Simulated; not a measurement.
System: anatase TiO$_{2}$, space group I4_1/amd, 6 atoms in the primitive cell.

```cif
data_structure
_symmetry_space_group_name_H-M 'I4_1/amd:1'
_symmetry_Int_Tables_number 141
_cell_length_a 3.7842
_cell_length_b 3.7842
_cell_length_c 9.5146
_cell_angle_alpha 90.000
_cell_angle_beta 90.000
_cell_angle_gamma 90.000
_cell_volume 136.25
loop_
_atom_site_label
_atom_site_type_symbol
_atom_site_symmetry_multiplicity
_atom_site_Wyckoff_symbol
_atom_site_fract_x
_atom_site_fract_y
_atom_site_fract_z
_atom_site_occupancy
Ti1 Ti 4 a 0.00000 0.50000 0.25000 1
O1 O 8 e 0.50000 0.50000 0.29190 1
```

Method: PBE, built-in PAW, no spin polarisation, no spin-orbit coupling, 10×10×10 k mesh, 420 eV cutoff, Fermi-Dirac smearing of 0.05 eV.

What will the band structure look like? The path is Γ–X–Y–Σ–Γ–Z–Σ1–N–P–Y1–Z|X–P.

A semiconductor. The gap along this path is 2.12 eV and indirect, from the valence-band top between Γ and X to the conduction-band bottom at Γ; the smallest direct gap is 2.46 eV, between Γ and Z. At X the top valence band lies only 0.05 eV lower. The top valence band spans 0.9 eV and the lowest conduction band 1.5 eV. The direct gaps are 3.41 eV at Y1, 3.89 eV at N and 3.41 eV at Y.

LDA, GGA and most meta-GGA functionals understate gaps. The cell is at 5 GPa in this functional. In reduced coordinates of the cell that was run, X is (−0.5, 0.5, 0), Y is (−0.5, 0.5, −0.079), Σ is (−0.29, 0.29, −0.29), Z is (0.5, 0.5, −0.5), Σ1 is (0.29, 0.71, −0.71), N is (0, 0.5, −0.5), P is (−0.25, 0.75, −0.25) and Y1 is (0.079, 0.921, −0.5).

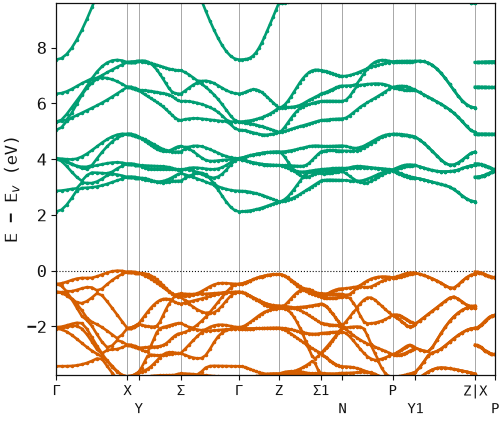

Band structure. Energies are counted from the top of the valence band.

The PBE band structure behind this (6 atoms in its input) took 27 s of wall time on 2 threads of Intel Xeon at 2.5 GHz (Skylake/Cascade Lake), with a peak memory of 0.5 GiB. The command was `dft run input.yaml --threads 2 --pin off --max-ram 5632MiB --backend cpu --events-out ev --progress --plain --runs-dir out`. The host was shared, and the program was a development build.
